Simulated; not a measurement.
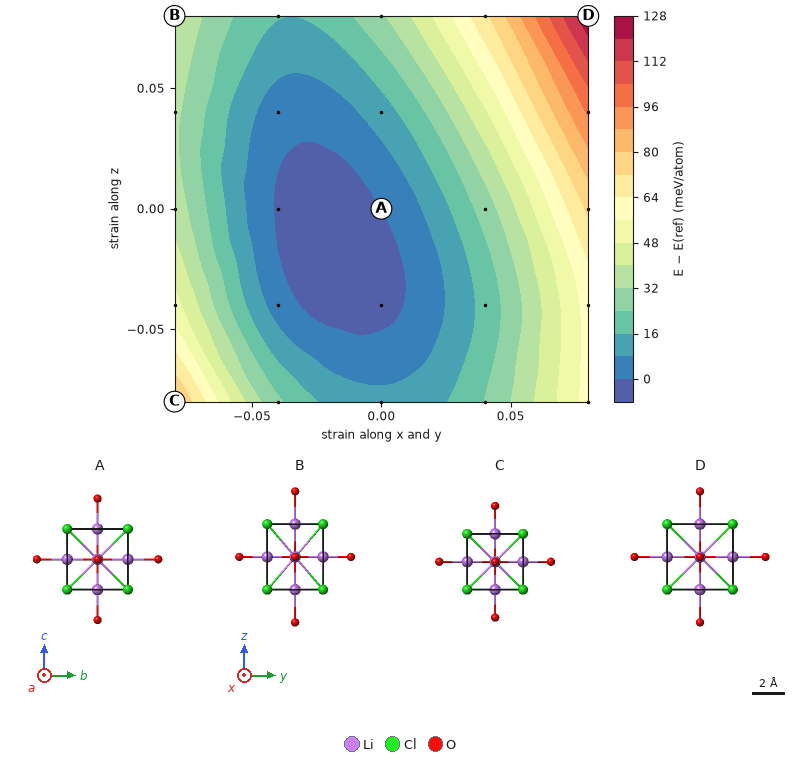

Crystalline Li3ClO (Pm-3m): the cell is strained equally along x and y and separately along z, with the atoms kept at their fractional coordinates. x, y and z are the Cartesian axes of the input. The map is interpolated between the computed points (dots). The lettered frames are marked on it. Style: ball-and-stick. Shown: the cell of the calculation, along the a axis.

The calculation used DFT PBEsol, scalar-relativistic, plane waves, PAW. Set-up: plane-wave cutoff 420 eV; k-point mesh 6 × 6 × 6; occupations gaussian; smearing width 0.05 eV; no spin polarisation. Energies (free energies at the smearing named) are counted from the cell as listed in its source, which wasn't relaxed.

Q: Describe the energy landscape.

A: In pairs of (strain along x and y; strain along z): the lowest computed point lies at (0.000, −0.040) (−2.3 meV/atom), the highest at (0.080, 0.080) (126.2 meV/atom). The valley is tilted: raising the in-plane strain is made harder by raising the strain along z (cross term 0.40 of the geometric mean of the two curvatures). Over the ranges scanned the energy rises more along the first axis, the in-plane strain. The pressure runs from −8.9 GPa at (0.080, 0.080) to 16.3 GPa at (−0.080, −0.080). The frames lie at A (0.000, 0.000): 0.0 meV/atom, B (−0.080, 0.080): 38.7 meV/atom, C (−0.080, −0.080): 82.0 meV/atom, D (0.080, 0.080): 126.2 meV/atom.

The computed points:

Rows: strain along x and y; columns: strain along z; values in meV/atom; a dash marks a point that wasn't computed.

|  | −0.080 | −0.040 | 0.000 | 0.040 | 0.080 |
| --- | --- | --- | --- | --- | --- |
| −0.080 | 82.0 | 51.1 | 36.8 | 33.8 | 38.7 |
| −0.040 | 25.4 | 4.5 | −0.9 | 4.2 | 16.5 |
| 0.000 | 10.2 | −2.3 | 0.0 | 12.2 | 30.9 |
| 0.040 | 24.2 | 18.7 | 27.6 | – | 70.2 |
| 0.080 | 58.9 | 59.2 | 73.6 | 97.0 | 126.2 |

Timing: 24 of the runs behind this (PBEsol single point; inputs of 5 atoms) needed 2.3 to 6 s of wall time each (median 4.2 s), on one thread (processor not recorded). The program was a development build.
